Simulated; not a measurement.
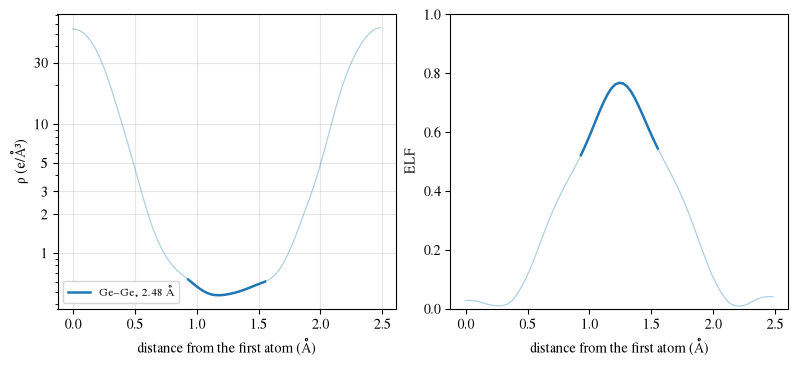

The picture shows: Ge. Valence charge density (pseudo) and electron localisation function along straight lines between neighbouring atoms. Thin, pale parts lie inside the atomic spheres.

Space group P4₃2₁2.

The calculation used an electronic-structure code, DFT r2SCAN, scalar-relativistic, plane waves, PAW.

The density is the valence pseudo-density of a PAW calculation; it isn't the true density close to the nuclei.

Q: What can be read from the curves?

A: Ge–Ge (2.48 Å): the density is about 0.48 e/Å³ at the midpoint; the ELF peaks at about 0.75 between the atoms (a shared electron pair).

A run of the r2SCAN cell relaxation behind this needed 4.9 min (wall time) on 4 threads of Intel Xeon at 2.5 GHz (Skylake/Cascade Lake). Shared host; development build.
